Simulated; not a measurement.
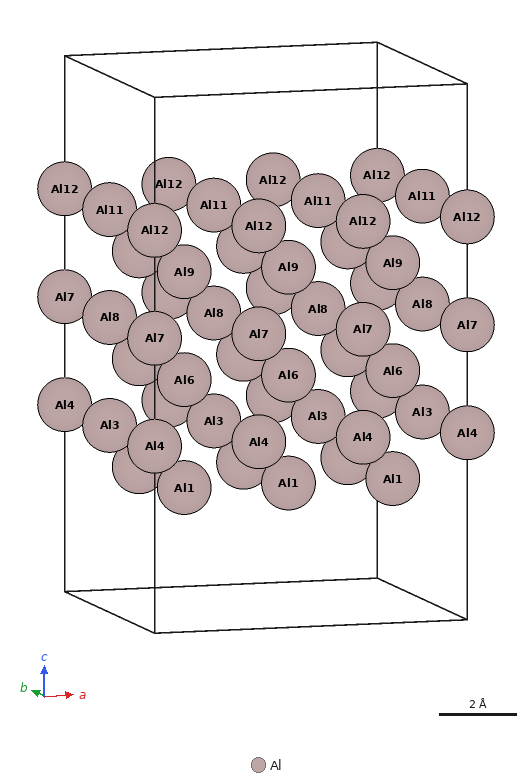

Fig. 1: The input geometry (spheres-only view of the 3 × 1 repeat of the cell, with the vacuum cut short, seen slightly off an axis; atoms are numbered from 1 in the order of the input). An atom can appear more than once, as a periodic image.

# Run report: Al, geometry relaxation (part 1 of 2)

System: Al (slab, 12 atoms in the cell).
Method: DFT PBEsol, scalar-relativistic, plane waves, PAW, no spin polarisation.

The structure derives from an entry of the Crystallography Open Database. The input holds or restrains some coordinates. It belongs to a series of runs on one base structure; here: lower part held, upper part relaxed from the bulk's places. Figures and captions count atoms from 1; the log counts them from 0 in places.

## The input
```yaml
crystal:
  lattice:
    - [2.8394270055, 0.0, 0.0]
    - [0.0, 8.0311123612, 0.0]
    - [0.0, 0.0, 22.0985675138]
  atoms:
    - { symbol: Al, position: [0.5, 0.25, 0.3393885145] }
    - { symbol: Al, position: [0.5, 0.75, 0.3393885145] }
    - { symbol: Al, position: [0.0, 0.5, 0.4036331087] }
    - { symbol: Al, position: [0.0, 0.0, 0.4036331087] }
    - { symbol: Al, position: [0.5, 0.75, 0.4678777029] }
    - { symbol: Al, position: [0.5, 0.25, 0.4678777029] }
    - { symbol: Al, position: [0.0, 0.0, 0.5321222971] }
    - { symbol: Al, position: [0.0, 0.5, 0.5321222971] }
    - { symbol: Al, position: [0.5, 0.25, 0.5963668913] }
    - { symbol: Al, position: [0.5, 0.75, 0.5963668913] }
    - { symbol: Al, position: [0.0, 0.5, 0.6606114855] }
    - { symbol: Al, position: [0.0, 0.0, 0.6606114855] }
basis:
  ecutwfc: 420
kpoints:
  mp_grid: { grid: [12, 5, 1] }
hamiltonian:
  xc: pbesol
scf:
  occupations: { method: gaussian, width: 0.1 }
output:
  forces: true
  eigenvalues: true
  write_density: true
  write_potential: true
  elf: true
  volumetric_format: npy
relax:
  adjacent_minimum: "off"
  f_tol: 0.02
  max_steps: 90
  constraints: [{ sites: [0, 1, 2, 3] }]
efield:
  axis: 3
  dipole_correction: true
  ramp_width: 0.04
```

Command:
```bash
dft run input.yaml --threads 2 --pin off --max-ram 5120MiB --backend cpu --events-out ev --progress --plain --runs-dir out
```

## What the program printed
```
Engine: dft, x86_64-unknown-linux-gnu
Pseudopotentials: kind: paw
Pseudopotential: Al, paw, valence charge 3, recommended cutoff 420 eV (normal), Al.paw
Functional definition: PBEsol
  exchange = pbesol_x
  correlation = pbesol_c
Crystal: 12 atoms, lattice volume = 503.930 Å³
Basis set: ecut = 420 eV, 9931 PW (Γ), exchange–correlation on 40×108×300 points (8 copies of the dense FFT grid, shifted against one another)
Bands: 30, of which v1, the nominal top of the filled ones, is band 18 counted from 1 (17 counted from 0)
Symmetry: 8 space group operations
k-points: 21 of 60
Non-local potential: Al, projectors of the file, l = 0: 2, l = 1: 2, l = 2: 1
PAW form: soft (Blöchl's): semilocal exchange-correlation on the pseudo side does not see the compensation charge
PAW frozen core: Al, regenerated for the run's functional, and the local potential with it (the file was generated under x = pbe(κ = 0.804, μ = 0.2195149727645171), c = pbe(β = 0.06672455060314922))
PAW one-centre angular grid: Al, 110 points (default); XC on 64 Gauss nodes
Initial density: superposition of atomic densities (neutral atoms: chi_scale 0, normalization atom), corrected by the library's trained network
Initial wavefunctions: pseudopotential atomic-orbital guess
Functional: x = pbesol(κ = 0.804, μ = 0.12345679012345678), c = pbesol(β = 0.046)
SCF iter   1: F=—  HF=-6291.169431 eV  |F-HF|=—  |Δ(HF+E_count)|=         —  Δρ=1.39e-3  dr2=2.87e-2  ethr=1.77e-3  p=0.000 e·Å  D=2.41e-14 V/Å  ΔV_dip=-0.00 eV  dr2_dipole=3.50e-7  V_vac-E_F(+/−)=4.00/4.00 eV  ⟨swp⟩=13.6  Hψ=4580  notcnv=0  defer=1
efield: sawtooth ramp at fractional position 0.9800 (placed from the atoms, in the widest stretch of the axis that holds none; the zero of the levels goes with the place), width 0.0400; the density the first Hamiltonian is built on has a dipole p = 0.000 e·Å; the dipole correction subtracts the counter field D = 2.41e-14 V/Å, which shifts the + side's vacuum level by -0.00 eV against the − side's; the planar-averaged density in the ramp window peaks in size at 3.1e-5 e/Å³
preconditioner: auto → LDOS  [metal: Δε(μ)=0.054 eV  Ē_g=6.224 eV  σ=0.100 eV  W_gap=0.29  n_scr=44 (ndim 8)  ℏωp=9.9 eV  f_vac=0.474  D(μ)=5.08/eV (n_scr^D=22)  β→1.0]
SCF iter   2: F=—  HF=-6291.169431 eV  |F-HF|=—  |Δ(HF+E_count)|=   5.55e-7  Δρ=3.14e-4  dr2=8.19e-4  ethr=7.98e-5  p=0.000 e·Å  D=8.71e-6 V/Å  ΔV_dip=-0.00 eV  dr2_dipole=3.14e-7  V_vac-E_F(+/−)=3.99/3.99 eV  ⟨swp⟩=2.6  Hψ=1153  notcnv=0  defer=27
SCF iter   3: F=—  HF=-6291.169767 eV  |F-HF|=—  |Δ(HF+E_count)|=   3.36e-4  Δρ=1.10e-4  dr2=1.76e-4  ethr=2.27e-6  p=0.000 e·Å  D=4.41e-6 V/Å  ΔV_dip=-0.00 eV  dr2_dipole=5.12e-8  V_vac-E_F(+/−)=3.99/3.99 eV  ⟨swp⟩=2.3  Hψ=1037  notcnv=0  defer=27
SCF iter   4: F=—  HF=-6291.169753 eV  |F-HF|=—  |Δ(HF+E_count)|=   1.40e-5  Δρ=2.87e-5  dr2=1.17e-5  ethr=4.88e-7  p=0.000 e·Å  D=7.44e-7 V/Å  ΔV_dip=-0.00 eV  dr2_dipole=9.39e-10  V_vac-E_F(+/−)=3.99/3.99 eV  ⟨swp⟩=2.6  Hψ=1019  notcnv=0  defer=27
iter 5 did not close the SCF: its close was put off for the readings that it lacked (scf_convergence_deferred on its scf_iter line)
SCF iter   5: F=-6291.169754 eV  HF=-6291.169754 eV  |F-HF|=9.32e-8  |Δ(HF+E_count)|=   9.11e-7  Δρ=4.96e-6  dr2=3.12e-7  ethr=3.25e-8  p=0.000 e·Å  D=1.13e-6 V/Å  ΔV_dip=-0.00 eV  dr2_dipole=7.13e-11  V_vac-E_F(+/−)=3.99/3.99 eV  ⟨swp⟩=2.5  Hψ=1002  notcnv=0  defer=27
SCF iter   6: F=-6291.169754 eV  HF=-6291.169754 eV  |F-HF|=1.21e-8  |Δ(HF+E_count)|=   1.39e-7  Δρ=1.21e-6  dr2=2.02e-8  ethr=8.68e-10  p=0.000 e·Å  D=5.98e-8 V/Å  ΔV_dip=-0.00 eV  dr2_dipole=1.59e-10  V_vac-E_F(+/−)=3.99/3.99 eV  ⟨swp⟩=20.7  Hψ=6250  notcnv=0
SCF 1 converged in 6 iterations: F = -6291.169754 eV  dr2 = 2.02e-8
  greatest PAW one-centre occupation: 0.487 electrons in one spin orbital (limit 2), on the Al atom at site 11 (counted from 0), in its partial waves of l = 0
relax step   1: F+E_penalty+E_count = -6291.16975438 eV  Δ(F+E_penalty+E_count) = +0.000e0 eV  max|allowed force component| = 2.011e-1 eV/Å  Δτ_max = 0.0000 Å  (6 SCF iters, dr2 threshold 1.00e-5 eV, accepted)
Initial density: handed on by an earlier stage of this run
Initial wavefunctions: those handed on with the density
iter 1 solved again at ethr=7.16e-5 eV; its pass at ethr=3.10e-3 eV (dr2=2.58e-2 eV) is discarded
SCF iter   1: F=—  HF=-6291.196571 eV  |F-HF|=—  |Δ(HF+E_count)|=         —  Δρ=9.53e-4  dr2=3.31e-2  ethr=7.16e-5  p=0.000 e·Å  D=5.71e-8 V/Å  ΔV_dip=-0.00 eV  dr2_dipole=6.28e-3  V_vac-E_F(+/−)=3.99/3.99 eV  ⟨swp⟩=2.7  Hψ=2624  notcnv=0  defer=75
efield: sawtooth ramp at fractional position 0.9800 (handed on by an earlier solve), width 0.0400; the density the first Hamiltonian is built on has a dipole p = 0.000 e·Å; the dipole correction subtracts the counter field D = 5.71e-8 V/Å, which shifts the + side's vacuum level by -0.00 eV against the − side's; the planar-averaged density in the ramp window peaks in size at 3.3e-7 e/Å³
eigensolver tolerance schedule calibrated: the retry pair's looser diagonalisation under-reported the residual by θ = 0.22 (0.13/decade); ethr = c·dr2/N_el runs at the constant in force after the calibration composes with the one it found (an armed cap, an earlier calibration), c = 5.5e-2
preconditioner: auto → LDOS  [metal: Δε(μ)=0.010 eV  Ē_g=6.237 eV  σ=0.100 eV  W_gap=0.06  n_scr=44 (ndim 8)  ℏωp=9.9 eV  f_vac=0.475  D(μ)=4.72/eV (n_scr^D=22)  β→1.0]
SCF iter   2: F=—  HF=-6291.193951 eV  |F-HF|=—  |Δ(HF+E_count)|=   2.62e-3  Δρ=5.17e-4  dr2=1.47e-2  ethr=5.06e-5  p=0.001 e·Å  D=4.85e-4 V/Å  ΔV_dip=-0.01 eV  dr2_dipole=3.93e-3  V_vac-E_F(+/−)=3.96/3.97 eV  ⟨swp⟩=2.2  Hψ=839  notcnv=0  defer=75
SCF iter   3: F=—  HF=-6291.193007 eV  |F-HF|=—  |Δ(HF+E_count)|=   9.44e-4  Δρ=8.36e-5  dr2=8.23e-5  ethr=2.26e-5  p=0.000 e·Å  D=7.39e-5 V/Å  ΔV_dip=-0.00 eV  dr2_dipole=3.15e-6  V_vac-E_F(+/−)=3.97/3.97 eV  ⟨swp⟩=2.2  Hψ=808  notcnv=0  defer=75
SCF iter   4: F=—  HF=-6291.193152 eV  |F-HF|=—  |Δ(HF+E_count)|=   1.45e-4  Δρ=1.59e-5  dr2=2.62e-6  ethr=3.87e-9  p=0.000 e·Å  D=5.73e-5 V/Å  ΔV_dip=-0.00 eV  dr2_dipole=2.95e-9  V_vac-E_F(+/−)=3.97/3.97 eV  ⟨swp⟩=22.6  Hψ=7175  notcnv=0
SCF iter   5: F=-6291.193153 eV  HF=-6291.193153 eV  |F-HF|=7.02e-8  |Δ(HF+E_count)|=   1.24e-6  Δρ=4.65e-6  dr2=2.29e-7  ethr=3.87e-9  p=0.000 e·Å  D=6.45e-5 V/Å  ΔV_dip=-0.00 eV  dr2_dipole=3.69e-10  V_vac-E_F(+/−)=3.97/3.97 eV  ⟨swp⟩=15.3  Hψ=5275  notcnv=0
SCF 2 converged in 5 iterations: F = -6291.193153 eV  dr2 = 2.29e-7
  greatest PAW one-centre occupation: 0.487 electrons in one spin orbital (limit 2), on the Al atom at site 1 (counted from 0), in its partial waves of l = 0
relax step   2: F+E_penalty+E_count = -6291.19315290 eV  Δ(F+E_penalty+E_count) = -2.340e-2 eV  max|allowed force component| = 4.527e-2 eV/Å  Δτ_max = 0.0715 Å  (5 SCF iters, dr2 threshold 2.53e-6 eV, accepted)
SCF iter   1: F=—  HF=-6291.194178 eV  |F-HF|=—  |Δ(HF+E_count)|=         —  Δρ=2.94e-4  dr2=2.85e-3  ethr=6.90e-5  p=0.000 e·Å  D=6.45e-5 V/Å  ΔV_dip=-0.00 eV  dr2_dipole=4.65e-4  V_vac-E_F(+/−)=3.97/3.97 eV  ⟨swp⟩=2.0  Hψ=1497  notcnv=0  defer=77
efield: sawtooth ramp at fractional position 0.9800 (handed on by an earlier solve), width 0.0400; the density the first Hamiltonian is built on has a dipole p = 0.000 e·Å; the dipole correction subtracts the counter field D = 6.45e-5 V/Å, which shifts the + side's vacuum level by -0.00 eV against the − side's; the planar-averaged density in the ramp window peaks in size at 2.6e-7 e/Å³
preconditioner: auto → LDOS  [metal: Δε(μ)=0.017 eV  Ē_g=6.227 eV  σ=0.100 eV  W_gap=0.09  n_scr=44 (ndim 8)  ℏωp=9.9 eV  f_vac=0.475  D(μ)=4.73/eV (n_scr^D=22)  β→1.0]
SCF iter   2: F=—  HF=-6291.193804 eV  |F-HF|=—  |Δ(HF+E_count)|=   3.74e-4  Δρ=1.22e-4  dr2=2.33e-4  ethr=7.93e-6  p=-0.000 e·Å  D=-6.61e-6 V/Å  ΔV_dip=0.00 eV  dr2_dipole=6.75e-6  V_vac-E_F(+/−)=3.97/3.97 eV  ⟨swp⟩=2.5  Hψ=1129  notcnv=0  defer=77
SCF iter   3: F=—  HF=-6291.193782 eV  |F-HF|=—  |Δ(HF+E_count)|=   2.15e-5  Δρ=2.30e-5  dr2=1.41e-5  ethr=6.48e-7  p=0.000 e·Å  D=1.08e-4 V/Å  ΔV_dip=-0.00 eV  dr2_dipole=9.17e-7  V_vac-E_F(+/−)=3.97/3.97 eV  ⟨swp⟩=2.3  Hψ=942  notcnv=0  defer=77
SCF iter   4: F=—  HF=-6291.193910 eV  |F-HF|=—  |Δ(HF+E_count)|=   1.28e-4  Δρ=4.64e-6  dr2=3.88e-7  ethr=3.91e-8  p=0.000 e·Å  D=1.44e-4 V/Å  ΔV_dip=-0.00 eV  dr2_dipole=3.67e-14  V_vac-E_F(+/−)=3.97/3.97 eV  ⟨swp⟩=2.5  Hψ=1016  notcnv=0  defer=77
SCF iter   5: F=-6291.193910 eV  HF=-6291.193910 eV  |F-HF|=3.40e-8  |Δ(HF+E_count)|=   1.44e-7  Δρ=1.62e-6  dr2=6.06e-8  ethr=2.78e-10  p=0.000 e·Å  D=1.78e-4 V/Å  ΔV_dip=-0.00 eV  dr2_dipole=2.23e-8  V_vac-E_F(+/−)=3.97/3.97 eV  ⟨swp⟩=19.7  Hψ=5639  notcnv=0
SCF 3 converged in 5 iterations: F = -6291.193910 eV  dr2 = 6.06e-8
relax step   3: F+E_penalty+E_count = -6291.19390987 eV  Δ(F+E_penalty+E_count) = -7.570e-4 eV  max|allowed force component| = 1.890e-2 eV/Å  Δτ_max = 0.0190 Å  (5 SCF iters, accepted)
```

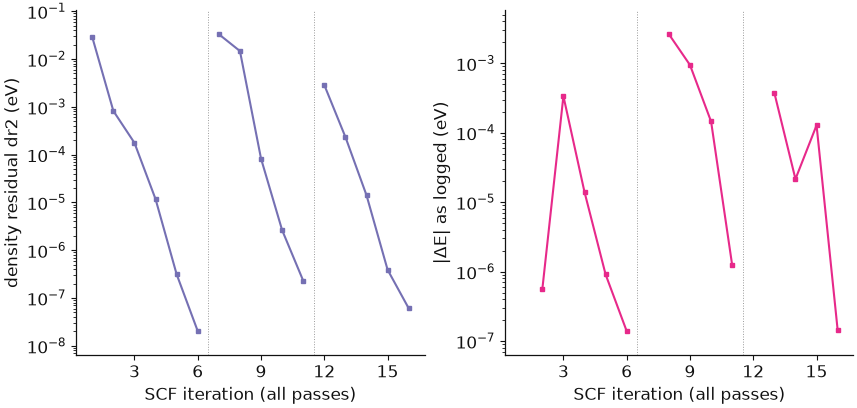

Fig. 2: Convergence of the self-consistent field: density residual dr2 and size of the energy change against the SCF iteration. The dotted lines part the SCF passes of the relaxation: geometry steps, rejected trials and re-solves on a re-selected basis. The passes take 6, 5 and 5 iterations.

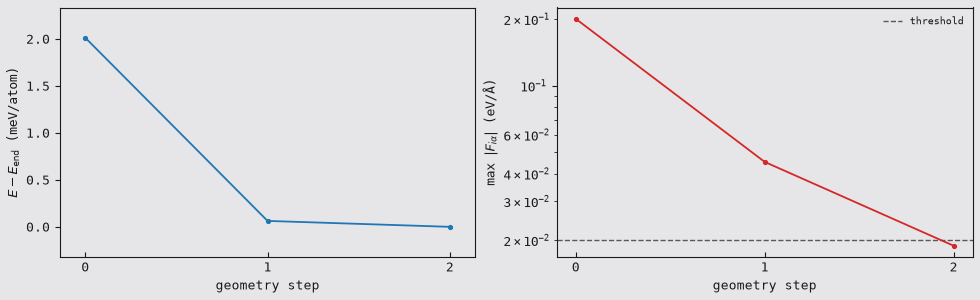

Fig. 3: Progress of the restrained relaxation, step by step (the first geometry is step 0 here and step 1 in the log).

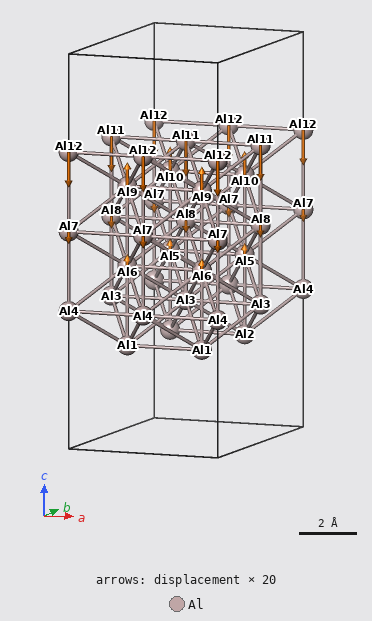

Fig. 4: The starting structure with the displacements as orange arrows, magnified 20 times (ball-and-stick view of the 2 × 1 repeat of the cell, with the vacuum cut short, seen slightly off an axis). The energy falls by 2.0 meV per atom in 2 geometry steps. The largest force component left free by the constraints goes from 0.2 to 0.019 eV/Å. The largest moves, 0.064 Å, are those of Al11 and Al12. The lattice vectors keep their values. Among the contacts that change: Al10–Al11 2.839 → 2.787 Å, Al7–Al12 2.839 → 2.798 Å, Al7–Al10 2.839 → 2.873 Å, Al3–Al8 2.839 → 2.817 Å. (Atoms are counted from 1 in the order of the input.)

Cost: the PBEsol relaxation behind this (12 atoms in its input) took 52 s on 2 threads of Intel Xeon Platinum 8375C (Ice Lake), with a peak memory of 0.76 GiB. The host was shared, and the program was a development build.
